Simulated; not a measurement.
## Electronic structure of Al$_{24}$N$_{24}$F (cell with a defect) in real space

Al$_{24}$N$_{24}$F (cell with a defect), 49 atoms, a = 8.02 Å, b = 8.02 Å, c = 8.02 Å, α = 85.02°, β = 85.02°, γ = 85.02°.

Spin-polarised.

Computed with an electronic-structure code, DFT PBE, scalar-relativistic, plane waves, PAW.

In a PAW calculation such maps are meaningful between the atoms, not at the nuclei.

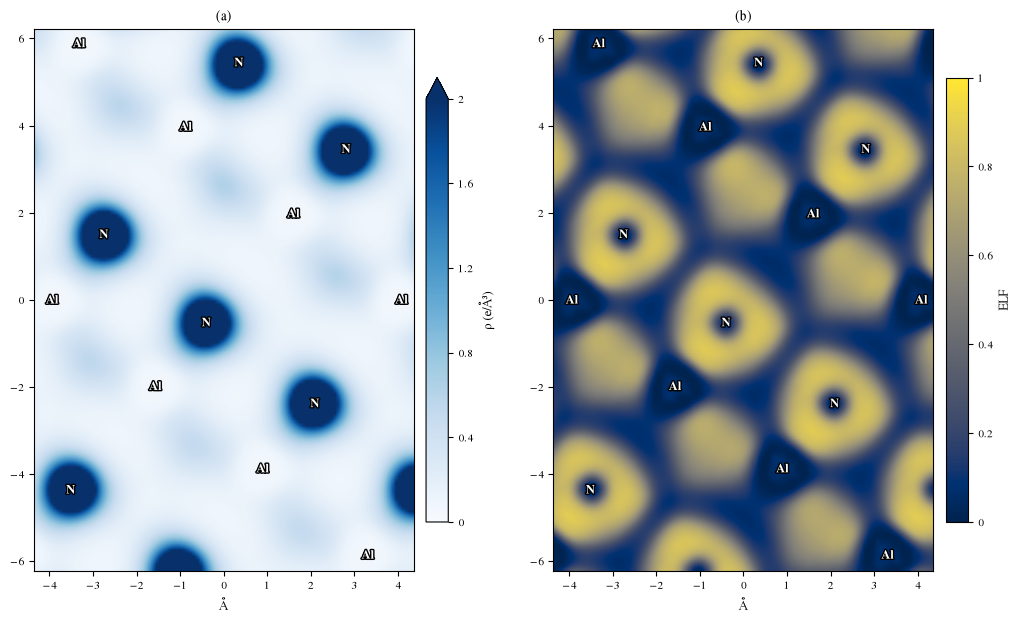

Figure 1. (a) valence charge density (pseudo); (b) electron localisation function on the (101̄) plane of the calculation cell.

**Interpret the plot.**

The section cuts through Al and N sites.
Atoms just off the plane (Al, 0.9 Å away and N, 0.9 Å away) can leave unmarked features too.
Al–N (1.87 Å): ρ is about 0.7 e/Å³ halfway; the ELF peaks at about 0.90 between the atoms.
Al–N (1.91 Å): ρ is about 0.65 e/Å³ halfway; the ELF peaks at about 0.90 between the atoms.
Between the atoms the lowest density in this plane is 0.08 e/Å³.

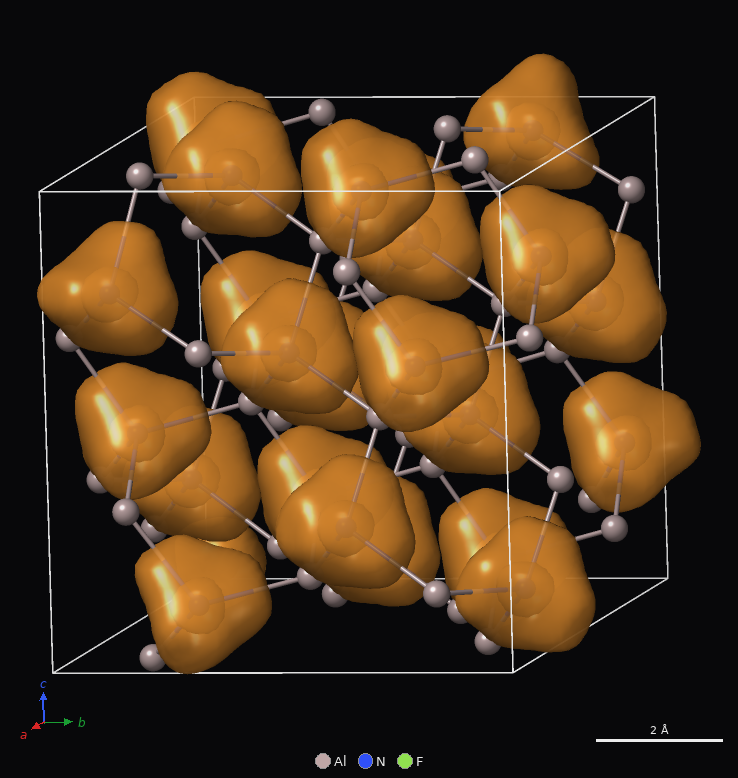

Figure 2. Isosurface of the electron localisation function at 0.7 (orange), seen slightly off an axis. Only the valence region is drawn (cores and ρ < 0.01 e/Å³ removed). Sticks mark near contacts.

**What do the ELF domains correspond to?**

At this value the surface marks out 24 regions on N in which the atom's valence shell and bonds are merged and one region wrapped around F (its valence shell), counted in one cell of 49 atoms. Any copies at cell faces, edges or corners count once.


Al–N (1.85 Å): the ELF peaks at about 0.90 between the atoms. Al–F (1.87 Å): the ELF peaks at about 0.85 in the valence shell of F, 0.6 Å from its nucleus, and is about 0.60 at the midpoint.

**Does the calculation make it a metal, or give it a gap?**

It has no gap at the Fermi level at this level of theory.

Time and hardware: the PBE relaxation behind this (49 atoms in its input) took 1.9 min of wall time on 4 threads of Arm Neoverse V2, with a peak memory of 1.9 GiB. Launch command: `dft run input.yaml --threads 4 --pin off --max-ram 8192MiB --backend cpu --events-out ev --progress --plain --runs-dir out`. The host was shared with other jobs. The program was a development build.
